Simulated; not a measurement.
CsH: several calculations on one system

Part 1: Relaxation

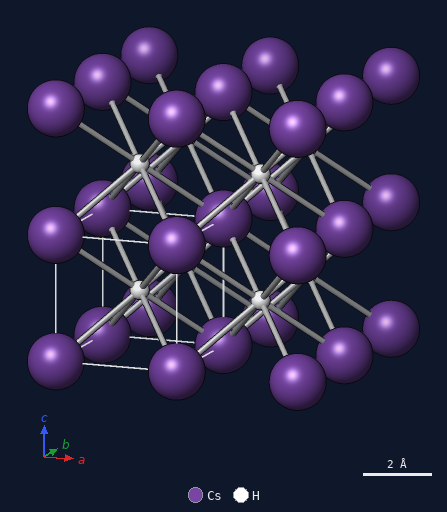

Crystalline CsH (set up in Pm-3m), before the relaxation. A ball-and-stick model of the cell of the calculation, repeated 2 × 2 × 2 with one cell outlined, seen slightly off an axis.

Computed with DFT LDA, scalar-relativistic, plane waves, PAW.

Input
```yaml
crystal:
  lattice:
    - [3.81840854, 0.0, 0.0]
    - [0.0, 3.81840854, 0.0]
    - [0.0, 0.0, 3.81840854]
  atoms:
    - { symbol: Cs, position: [0.0, 0.0, 0.0] }
    - { symbol: H, position: [0.5, 0.5, 0.5] }
basis:
  ecutwfc: 420
kpoints:
  mp_grid: { grid: [8, 8, 8] }
hamiltonian:
  xc: lda
scf:
  occupations: { method: gaussian, width: 0.02 }
output:
  forces: true
  stress: true
  eigenvalues: true
relax:
  adjacent_minimum: "off"
  f_tol: 0.005
  max_steps: 80
  cell: { stress_tol: 0.05 }
```

Q: Predict the outcome.

A: No atom moves by more than 0.005 Å relative to the cell. The drawn cell changes as follows: a = b = c 3.818 → 3.639 Å (−4.7 %); the volume changes by −13.5 %. Near-neighbour distances that change, for instance: Cs1–H2 3.307 → 3.151 Å. The space group stays Pm-3m (No. 221). After 3 accepted moves (4 points after the start) the energy has fallen by 52.2 meV per cell of the calculation. All forces vanish by symmetry, so only the cell relaxes. The pressure goes from −1.94 to 0.00 GPa. At 1 point the geometry stayed and the basis and grid were re-selected for the new cell (energy shift of 0.9 meV per cell of the calculation at most each time).

Step by step:

```
step  E − E(0), meV/atom  pressure, GPa  volume, Å³/atom                      note
   0                0.00          -1.94           27.837                          
   1              -19.66          -1.12           25.855                          
   2              -25.87           0.46           23.557                          
   3              -26.53           0.01           24.086                          
   4              -26.10           0.00           24.086  same geometry, new basis
```

After the run, drawn alike:

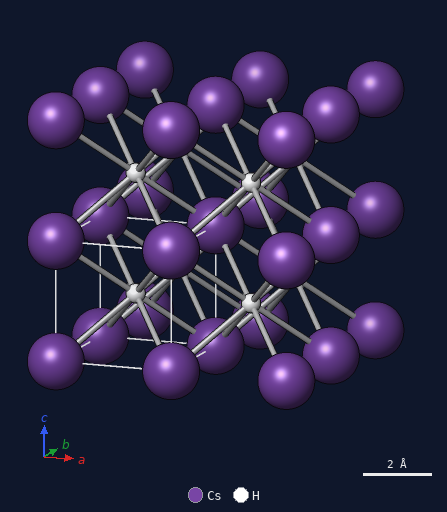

Part 2: A change

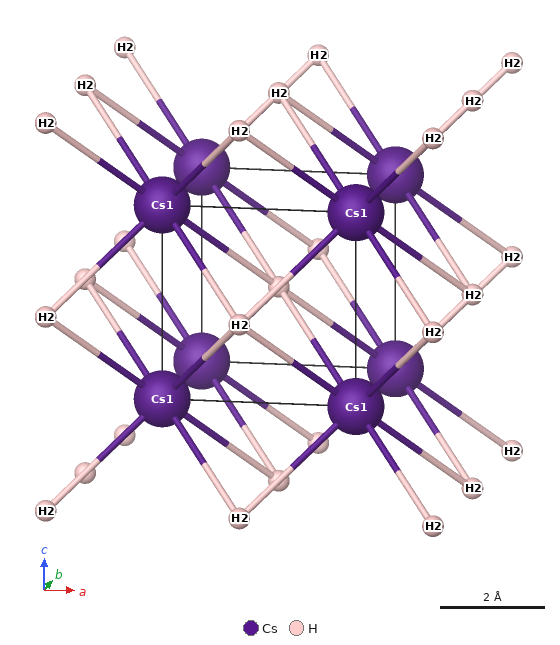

The starting point is a symmetric starting cell of CsH. Style: ball-and-stick. Shown: the cell of the calculation, slightly off an axis.

The calculation used DFT r2SCAN, scalar-relativistic, plane waves, PAW. Settings: plane-wave cutoff 500 eV; k-point mesh 8 × 8 × 8; occupations gaussian; smearing width 0.02 eV; no spin polarisation.

Now this is done to it. All lengths are scaled by +1.0 % (volume +3.0 %), the atoms keeping their fractional coordinates. No relaxation follows. The starting cell wasn't computed here and needn't be at equilibrium, so pressure and forces aren't due to the change alone.

> What is the effect?

The pressure is −0.4 GPa (not all of it need come from the change, since the unchanged cell can be under pressure at this level too). All forces vanish by symmetry. Among the bonded contacts that change: Cs–H 3.307 → 3.340 Å. The space group stays Pm-3m (No. 221).

Part 3: A change

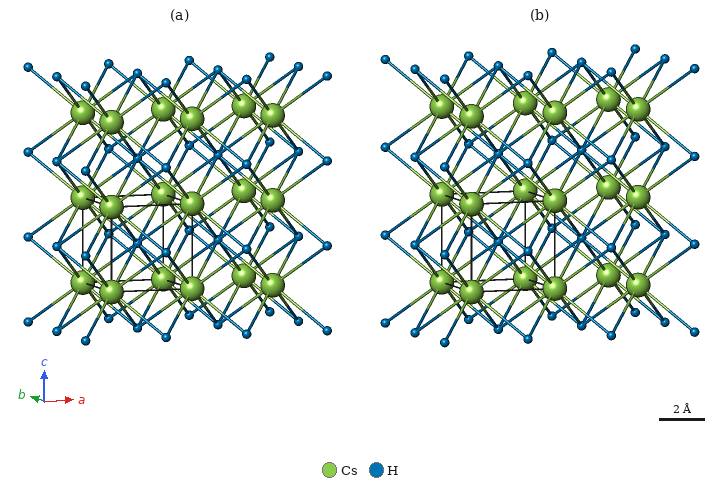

Left: a symmetric starting cell of CsH. Right: the same structure after one change, at the same scale. A ball-and-stick model of the cell of the calculation, repeated 2 × 1 × 2 with one cell outlined, seen slightly off an axis.

These are results of an electronic-structure code, DFT r2SCAN, scalar-relativistic, plane waves, PAW, not measurements. Settings: plane-wave cutoff 500 eV; k-point mesh 8 × 8 × 8; occupations gaussian; smearing width 0.02 eV; no spin polarisation.

### What was changed?

All lengths are scaled by +3.4 % (volume +10.7 %), the atoms keeping their fractional coordinates. No relaxation follows. The starting cell wasn't computed here and needn't be at equilibrium, so pressure and forces aren't due to the change alone.

### And its effect?

The pressure is −1.1 GPa (not all of it need come from the change, since the unchanged cell can be under pressure at this level too). All forces vanish by symmetry. Among the bonded contacts that change: Cs–H 3.307 → 3.421 Å. The space group stays Pm-3m (No. 221).

Wall-clock times with 2 atoms in the input: r2SCAN single point (2 runs), 5.8 to 5.9 s each; LDA cell relaxation, 7 s. They ran on one thread (processor not recorded). Each time covers all that its run computed. The program was a development build.
